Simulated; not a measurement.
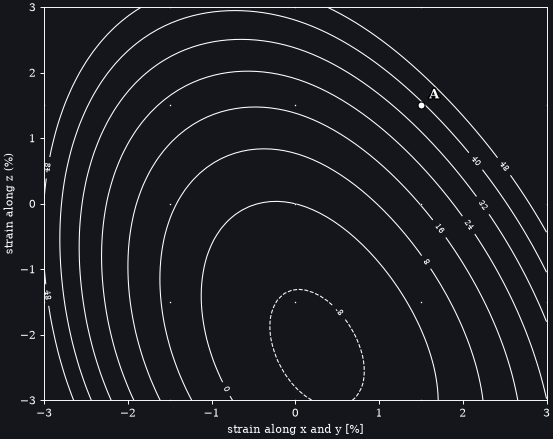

Mo (P6/mmm, No. 191; 1 atom in the cell). 
- The cell is strained homogeneously, by one strain along x and y and another along z, with fractional coordinates fixed (x along [1 0 0], z along [0 0 1] of the conventional cell).
- Coordinates scanned: (1) strain along x and y; (2) strain along z.
- Grid: 5 × 5 points.
- Points are written as (first, second).
- Energies: meV/atom, counted from the unstrained cell.
- The reference cell is the one listed in the database, not relaxed at this level.
- Computed with DFT PBEsol, scalar-relativistic, plane waves, PAW. Settings: cutoff 420 eV, k-mesh 18×18×18, gaussian smearing 0.15 eV, no spin polarisation.

In the figure: contour lines labelled in meV/atom (none above 48), dots at the grid points, the point A. Between grid points the surface is interpolated.

Question: Which way does the force act at A, and how strong is it?

Answer: A, at (1.5 %, 1.5 %), is not a stationary point. The computed force is 22 meV/atom for each 1 % towards smaller values of strain along x and y and 18 meV/atom for each 1 % towards smaller values of strain along z.
